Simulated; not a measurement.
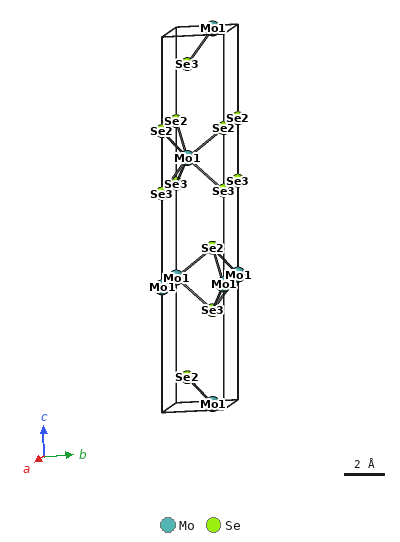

Figure 1. The structure as given in the input (ball-and-stick view of the cell 3 times as large as that of the calculation, set on its symmetry axes, seen slightly off an axis; atoms are numbered from 1 in the order of the input). An atom can appear more than once, as a periodic image.

Geometry relaxation of MoSe$_{2}$ (part 1 of 2)

The run: geometry relaxation of MoSe$_{2}$ (R3m, 3 atoms in the cell). Method and program: DFT PBE+D3(BJ), scalar-relativistic, plane waves, PAW, no spin polarisation.

The structure derives from an entry of the Crystallography Open Database. Figures and captions count atoms from 1; the log counts them from 0 in places.

### Input file
```yaml
crystal:
  lattice:
    - [1.6460009463, 0.9503190894, 6.464]
    - [-1.6460009463, 0.9503190894, 6.464]
    - [0.0, -1.9006381789, 6.464]
  atoms:
    - { symbol: Mo, position: [0.6667, 0.6667, 0.6667] }
    - { symbol: Se, position: [0.2503666667, 0.2503666667, 0.2503666667] }
    - { symbol: Se, position: [0.4167, 0.4167, 0.4167] }
basis:
  ecutwfc: 420
kpoints:
  mp_grid: { grid: [6, 6, 6] }
hamiltonian:
  xc: pbe
  dispersion: d3bj
scf:
  occupations: { method: gaussian, width: 0.1 }
output:
  forces: true
  stress: true
  eigenvalues: true
relax:
  adjacent_minimum: "off"
  f_tol: 0.05
  max_steps: 80
  cell: { stress_tol: 0.5 }
```

Hardware: 4 threads of Intel Xeon (Granite Rapids), 32 GiB of memory available, shared host.

Launch command:
```bash
dft run input.yaml --threads 4 --pin off --max-ram 10240MiB --backend cpu --events-out ev --progress --plain --runs-dir out
```

### Output
```
basis.fft_grid_basis auto: the FFT boxes are laid along the combinations [[1, 0, -1], [0, 1, -1], [0, 0, 1]] of the cell's own vectors, 3.292, 3.292 and 6.738 Å long. The dense box has 24×24×48 points. Along the cell's own vectors, as sized, it would have 48×48×48, 4.00 times as many. Of the 6 symmetry operations that the crystal satisfies within crystal.symmetry.tolerance (time reversal apart; of a slab, those that keep its plane) the dense box along the cell's own vectors carries 6, and the one as laid loses 4 of those. basis.fft_grid_basis: typed keeps the cell's own vectors: state it where this run's energies or levels are differenced outside the engine with another run's, or held beside a run that keeps those vectors.
Engine: dft, x86_64-unknown-linux-gnu
Pseudopotentials: kind: paw
Pseudopotential: Mo, paw, valence charge 14, recommended cutoff 420 eV (normal), Mo.paw
Pseudopotential: Se, paw, valence charge 16, recommended cutoff 420 eV (normal), Se.paw
Functional definition: PBE
  parameter kappa = 0.804
  parameter beta = 0.06672455060314922
  exchange = pbe_x(kappa = kappa, mu = beta*pi^2/3)
  correlation = pbe_c(beta = beta)
Crystal: 3 atoms, lattice volume = 60.667 Å³
Basis set: ecut = 420 eV, 1209 PW (Γ), FFT grids on a1−a3, a2−a3, a3, exchange–correlation on 48×48×96 points (8 copies of the dense FFT grid, shifted against one another)
Bands: 28, of which v1, the nominal top of the filled ones, is band 23 counted from 1 (22 counted from 0)
Symmetry: 6 space group operations
Space group: R3m (ITA 160), of the structure as read, at distance tolerance 3.9e-5 Å
k-points: 32 of 216 (time reversal used)
Non-local potential: Mo, projectors of the file, l = 0: 3, l = 1: 2, l = 2: 2, l = 3: 1
Non-local potential: Se, projectors of the file, l = 0: 2, l = 1: 2, l = 2: 3, l = 3: 1
PAW form: soft (Blöchl's): semilocal exchange-correlation on the pseudo side does not see the compensation charge
PAW one-centre angular grid: Mo, 590 points (default); XC on 64 Gauss nodes
PAW one-centre angular grid: Se, 590 points (default); XC on 64 Gauss nodes
Initial density: superposition of atomic densities (neutral atoms: chi_scale 0, normalization atom), corrected by the library's trained network
Initial wavefunctions: pseudopotential atomic-orbital guess
Functional: x = pbe(κ = 0.804, μ = 0.2195149727645171), c = pbe(β = 0.06672455060314922)
SCF iter   1: F=—  HF=-15897.511386 eV  |F-HF|=—  |Δ(HF+E_count)|=         —  Δρ=4.82e-3  dr2=3.63e-3  ethr=1.77e-3  ⟨swp⟩=5.5  Hψ=3534  notcnv=0
preconditioner: auto → Resta (q_TF=auto, 2.605 Å⁻¹)  ε∞=6.3  [insulator: Δε(μ)=0.875 eV  Ē_g=8.780 eV  σ=0.100 eV  W_gap=1.00  n_scr=22 (ndim 8)  ℏωp=20.2 eV  f_vac=0.063  D(μ)=0.00/eV (n_scr^D=0)  ε∞_Penn≈6.3]
SCF iter   2: F=—  HF=-15897.516034 eV  |F-HF|=—  |Δ(HF+E_count)|=   4.65e-3  Δρ=2.79e-3  dr2=1.19e-3  ethr=7.90e-6  ⟨swp⟩=2.2  Hψ=1538  notcnv=0
SCF iter   3: F=—  HF=-15897.518193 eV  |F-HF|=—  |Δ(HF+E_count)|=   2.16e-3  Δρ=9.22e-4  dr2=1.02e-3  ethr=2.59e-6  ⟨swp⟩=2.2  Hψ=1234  notcnv=0
SCF iter   4: F=—  HF=-15897.518110 eV  |F-HF|=—  |Δ(HF+E_count)|=   8.30e-5  Δρ=1.17e-4  dr2=5.08e-6  ethr=2.22e-6  ⟨swp⟩=2.4  Hψ=1126  notcnv=0
SCF iter   5: F=—  HF=-15897.518123 eV  |F-HF|=—  |Δ(HF+E_count)|=   1.29e-5  Δρ=4.84e-5  dr2=1.32e-6  ethr=1.10e-8  ⟨swp⟩=2.0  Hψ=1518  notcnv=0
SCF iter   6: F=—  HF=-15897.518125 eV  |F-HF|=—  |Δ(HF+E_count)|=   2.13e-6  Δρ=1.15e-5  dr2=2.04e-7  ethr=2.86e-9  ⟨swp⟩=2.0  Hψ=1149  notcnv=0
SCF iter   7: F=-15897.518125 eV  HF=-15897.518125 eV  |F-HF|=1.10e-8  |Δ(HF+E_count)|=   1.26e-7  Δρ=5.37e-6  dr2=4.17e-8  ethr=2.17e-10  ⟨swp⟩=8.2  Hψ=3687  notcnv=0
SCF 1 converged in 7 iterations: F = -15897.518125 eV  dr2 = 4.17e-8
  greatest PAW one-centre occupation: 1.000 electrons in one spin orbital (limit 2), on the Se atom at site 1 (counted from 0), in its partial waves of l = 2
relax step   1: F+E_penalty+E_count = -15897.51812509 eV  Δ(F+E_penalty+E_count) = +0.000e0 eV  max|allowed force component| = 1.129e0 eV/Å  Δτ_max = 0.0000 Å  P = +3.928 GPa  Ω = 60.667 Å³  (7 SCF iters, dr2 threshold 1.00e-7 eV, accepted)
Crystal: 3 atoms, lattice volume = 56.406 Å³
Basis set: ecut = 420 eV, 1119 PW (Γ), FFT grids on a1−a3, a2−a3, a3, exchange–correlation on 48×48×96 points (8 copies of the dense FFT grid, shifted against one another)
Initial density: handed on by an earlier stage of this run
Initial wavefunctions: those handed on with the density
iter 1 solved again at ethr=4.11e-4 eV; its pass at ethr=3.10e-3 eV (dr2=1.89e-1 eV) is discarded
SCF iter   1: F=—  HF=-15897.499548 eV  |F-HF|=—  |Δ(HF+E_count)|=         —  Δρ=1.41e-2  dr2=1.91e-1  ethr=4.11e-4  ⟨swp⟩=1.0  Hψ=4492  notcnv=0
preconditioner: auto → Resta (q_TF=auto, 2.637 Å⁻¹)  ε∞=7.0  [insulator: Δε(μ)=0.656 eV  Ē_g=8.587 eV  σ=0.100 eV  W_gap=1.00  n_scr=22 (ndim 8)  ℏωp=21.0 eV  f_vac=0.009  D(μ)=0.00/eV (n_scr^D=0)  ε∞_Penn≈7.0]
SCF iter   2: F=—  HF=-15897.464849 eV  |F-HF|=—  |Δ(HF+E_count)|=   3.47e-2  Δρ=7.39e-3  dr2=4.76e-2  ethr=4.11e-4  ⟨swp⟩=2.0  Hψ=1071  notcnv=0
SCF iter   3: F=—  HF=-15897.455069 eV  |F-HF|=—  |Δ(HF+E_count)|=   9.78e-3  Δρ=1.64e-3  dr2=1.54e-3  ethr=1.03e-4  ⟨swp⟩=2.0  Hψ=1280  notcnv=0
SCF iter   4: F=—  HF=-15897.455169 eV  |F-HF|=—  |Δ(HF+E_count)|=   9.95e-5  Δρ=5.07e-4  dr2=2.28e-4  ethr=3.35e-6  ⟨swp⟩=2.0  Hψ=1590  notcnv=0
SCF iter   5: F=—  HF=-15897.455013 eV  |F-HF|=—  |Δ(HF+E_count)|=   1.55e-4  Δρ=1.71e-4  dr2=2.49e-5  ethr=4.96e-7  ⟨swp⟩=2.0  Hψ=1600  notcnv=0
SCF iter   6: F=—  HF=-15897.455025 eV  |F-HF|=—  |Δ(HF+E_count)|=   1.19e-5  Δρ=4.88e-5  dr2=1.68e-6  ethr=5.42e-8  ⟨swp⟩=2.0  Hψ=1180  notcnv=0
SCF iter   7: F=-15897.455027 eV  HF=-15897.455027 eV  |F-HF|=1.06e-7  |Δ(HF+E_count)|=   1.65e-6  Δρ=1.16e-5  dr2=8.71e-8  ethr=6.52e-10  ⟨swp⟩=5.4  Hψ=3878  notcnv=0
SCF 2 converged in 7 iterations: F = -15897.455027 eV  dr2 = 8.71e-8
relax step   2: F+E_penalty+E_count = -15897.45502703 eV  Δ(F+E_penalty+E_count) = +6.310e-2 eV  max|allowed force component| = 1.177e0 eV/Å  Δτ_max = 0.1930 Å  P = -1.401 GPa  Ω = 56.406 Å³  energy of the carried Pulay correction = +6.169e-4 eV  (7 SCF iters, dr2 threshold 3.00e-7 eV, rejected (line search))
Crystal: 3 atoms, lattice volume = 59.321 Å³
Basis set: ecut = 420 eV, 1179 PW (Γ), FFT grids on a1−a3, a2−a3, a3, exchange–correlation on 48×48×96 points (8 copies of the dense FFT grid, shifted against one another)
iter 1 solved again at ethr=1.73e-4 eV; its pass at ethr=3.10e-3 eV (dr2=7.98e-2 eV) is discarded
SCF iter   1: F=—  HF=-15897.602447 eV  |F-HF|=—  |Δ(HF+E_count)|=         —  Δρ=7.84e-3  dr2=7.99e-2  ethr=1.73e-4  ⟨swp⟩=1.0  Hψ=4817  notcnv=0
preconditioner: auto → Resta (q_TF=auto, 2.615 Å⁻¹)  ε∞=6.6  [insulator: Δε(μ)=0.858 eV  Ē_g=8.610 eV  σ=0.100 eV  W_gap=1.00  n_scr=22 (ndim 8)  ℏωp=20.5 eV  f_vac=0.031  D(μ)=0.00/eV (n_scr^D=0)  ε∞_Penn≈6.6]
SCF iter   2: F=—  HF=-15897.588932 eV  |F-HF|=—  |Δ(HF+E_count)|=   1.35e-2  Δρ=4.50e-3  dr2=1.53e-2  ethr=1.73e-4  ⟨swp⟩=2.0  Hψ=1146  notcnv=0
SCF iter   3: F=—  HF=-15897.586276 eV  |F-HF|=—  |Δ(HF+E_count)|=   2.66e-3  Δρ=2.32e-3  dr2=9.61e-3  ethr=3.34e-5  ⟨swp⟩=2.9  Hψ=1601  notcnv=0
SCF iter   4: F=—  HF=-15897.585218 eV  |F-HF|=—  |Δ(HF+E_count)|=   1.06e-3  Δρ=7.53e-4  dr2=3.72e-4  ethr=2.09e-5  ⟨swp⟩=2.0  Hψ=997  notcnv=0
SCF iter   5: F=—  HF=-15897.585278 eV  |F-HF|=—  |Δ(HF+E_count)|=   6.01e-5  Δρ=1.30e-4  dr2=1.55e-5  ethr=8.08e-7  ⟨swp⟩=2.4  Hψ=1549  notcnv=0
SCF iter   6: F=—  HF=-15897.585276 eV  |F-HF|=—  |Δ(HF+E_count)|=   1.54e-6  Δρ=7.98e-5  dr2=5.87e-6  ethr=3.36e-8  ⟨swp⟩=2.0  Hψ=1600  notcnv=0
SCF iter   7: F=—  HF=-15897.585282 eV  |F-HF|=—  |Δ(HF+E_count)|=   5.90e-6  Δρ=2.58e-5  dr2=6.94e-7  ethr=1.28e-8  ⟨swp⟩=2.0  Hψ=1184  notcnv=0
SCF iter   8: F=—  HF=-15897.585284 eV  |F-HF|=—  |Δ(HF+E_count)|=   1.70e-6  Δρ=6.29e-6  dr2=3.21e-8  ethr=1.51e-9  ⟨swp⟩=2.0  Hψ=1204  notcnv=0
SCF iter   9: F=—  HF=-15897.585284 eV  |F-HF|=—  |Δ(HF+E_count)|=   4.77e-8  Δρ=2.94e-6  dr2=9.81e-9  ethr=6.98e-11  ⟨swp⟩=2.0  Hψ=1600  notcnv=0
SCF iter  10: F=-15897.585284 eV  HF=-15897.585284 eV  |F-HF|=7.28e-10  |Δ(HF+E_count)|=   1.61e-9  Δρ=1.08e-6  dr2=6.69e-10  ethr=6.52e-12  ⟨swp⟩=4.9  Hψ=3337  notcnv=0
SCF 3 converged in 10 iterations: F = -15897.585284 eV  dr2 = 6.69e-10
relax step   3: F+E_penalty+E_count = -15897.58528389 eV  Δ(F+E_penalty+E_count) = -6.716e-2 eV  max|allowed force component| = 9.253e-2 eV/Å  Δτ_max = 0.0947 Å  P = -0.610 GPa  Ω = 59.321 Å³  energy of the carried Pulay correction = +1.901e-4 eV  (10 SCF iters, accepted)
Crystal: 3 atoms, lattice volume = 59.029 Å³
iter 1 solved again at ethr=4.14e-7 eV; its pass at ethr=3.10e-3 eV (dr2=1.90e-4 eV) is discarded
SCF iter   1: F=—  HF=-15897.586018 eV  |F-HF|=—  |Δ(HF+E_count)|=         —  Δρ=3.77e-4  dr2=1.84e-4  ethr=4.14e-7  ⟨swp⟩=2.8  Hψ=4342  notcnv=0
preconditioner: auto → Resta (q_TF=auto, 2.617 Å⁻¹)  ε∞=6.6  [insulator: Δε(μ)=0.793 eV  Ē_g=8.632 eV  σ=0.100 eV  W_gap=1.00  n_scr=22 (ndim 8)  ℏωp=20.5 eV  f_vac=0.028  D(μ)=0.00/eV (n_scr^D=0)  ε∞_Penn≈6.6]
SCF iter   2: F=—  HF=-15897.585994 eV  |F-HF|=—  |Δ(HF+E_count)|=   2.41e-5  Δρ=2.15e-4  dr2=2.82e-5  ethr=3.99e-7  ⟨swp⟩=2.0  Hψ=987  notcnv=0
SCF iter   3: F=—  HF=-15897.585991 eV  |F-HF|=—  |Δ(HF+E_count)|=   3.35e-6  Δρ=1.10e-4  dr2=1.17e-5  ethr=6.13e-8  ⟨swp⟩=2.1  Hψ=1068  notcnv=0
SCF iter   4: F=—  HF=-15897.585991 eV  |F-HF|=—  |Δ(HF+E_count)|=   3.85e-7  Δρ=3.01e-5  dr2=6.92e-7  ethr=2.54e-8  ⟨swp⟩=2.1  Hψ=1151  notcnv=0
SCF iter   5: F=-15897.585991 eV  HF=-15897.585991 eV  |F-HF|=7.41e-8  |Δ(HF+E_count)|=   2.56e-7  Δρ=1.38e-5  dr2=1.54e-7  ethr=6.52e-10  ⟨swp⟩=5.0  Hψ=3766  notcnv=0
SCF 4 converged in 5 iterations: F = -15897.585991 eV  dr2 = 1.54e-7
relax step   4: F+E_penalty+E_count = -15897.58599098 eV  Δ(F+E_penalty+E_count) = -7.071e-4 eV  max|allowed force component| = 1.240e-2 eV/Å  Δτ_max = 0.0018 Å  P = -0.044 GPa  Ω = 59.029 Å³  energy of the carried Pulay correction = +2.319e-4 eV  (5 SCF iters, dr2 threshold 3.00e-7 eV, accepted)
Basis set: ecut = 420 eV, 1179 PW (Γ), FFT grids on a1−a3, a2−a3, a3, exchange–correlation on 48×48×90 points (8 copies of the dense FFT grid, shifted against one another)
Initial wavefunctions: pseudopotential atomic-orbital guess (no wavefunctions were taken with the density)
iter 1 solved again at ethr=1.75e-7 eV; its pass at ethr=3.10e-3 eV (dr2=8.03e-5 eV) is discarded
SCF iter   1: F=—  HF=-15897.585763 eV  |F-HF|=—  |Δ(HF+E_count)|=         —  Δρ=4.52e-5  dr2=3.24e-7  ethr=1.75e-7  ⟨swp⟩=3.5  Hψ=5680  notcnv=0
preconditioner: auto → Resta (q_TF=auto, 2.617 Å⁻¹)  ε∞=6.6  [insulator: Δε(μ)=0.793 eV  Ē_g=8.633 eV  σ=0.100 eV  W_gap=1.00  n_scr=22 (ndim 8)  ℏωp=20.5 eV  f_vac=0.027  D(μ)=0.00/eV (n_scr^D=0)  ε∞_Penn≈6.6]
SCF iter   2: F=—  HF=-15897.585756 eV  |F-HF|=—  |Δ(HF+E_count)|=   6.65e-6  Δρ=2.46e-5  dr2=1.18e-7  ethr=7.04e-10  ⟨swp⟩=2.0  Hψ=1469  notcnv=0
SCF iter   3: F=—  HF=-15897.585756 eV  |F-HF|=—  |Δ(HF+E_count)|=   1.09e-7  Δρ=5.79e-6  dr2=5.83e-8  ethr=2.57e-10  ⟨swp⟩=2.0  Hψ=1517  notcnv=0
SCF iter   4: F=—  HF=-15897.585756 eV  |F-HF|=—  |Δ(HF+E_count)|=   4.85e-9  Δρ=2.93e-6  dr2=7.06e-9  ethr=1.27e-10  ⟨swp⟩=2.0  Hψ=1030  notcnv=0
SCF iter   5: F=-15897.585756 eV  HF=-15897.585756 eV  |F-HF|=3.26e-10  |Δ(HF+E_count)|=   7.95e-9  Δρ=7.79e-7  dr2=6.86e-10  ethr=6.52e-12  ⟨swp⟩=4.3  Hψ=3292  notcnv=0
SCF 5 converged in 5 iterations: F = -15897.585756 eV  dr2 = 6.86e-10
relax step   5: F+E_penalty+E_count = -15897.58575633 eV  Δ(F+E_penalty+E_count) = +2.346e-4 eV  max|allowed force component| = 1.225e-2 eV/Å  Δτ_max = 0.0000 Å  P = -0.043 GPa  Ω = 59.029 Å³  stress off target by 6.76e-2 GPa  SCF on the basis re-selected at this cell (its energy is not comparable with the rows above)  (5 SCF iters)
```

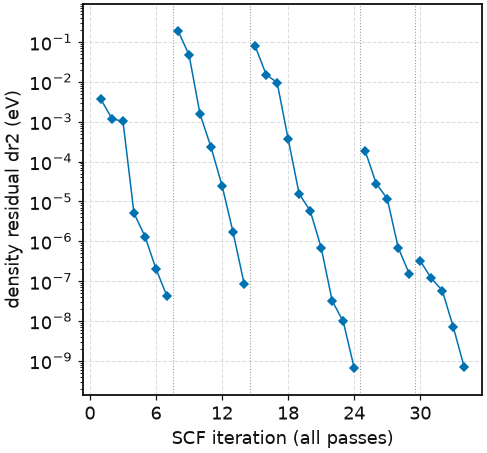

Figure 2. Convergence of the self-consistent field: density residual dr2 against the SCF iteration. The dotted lines part the SCF passes of the relaxation: geometry steps, rejected trials and re-solves on a re-selected basis. The 5 passes take 5 to 10 iterations each, 34 in all.
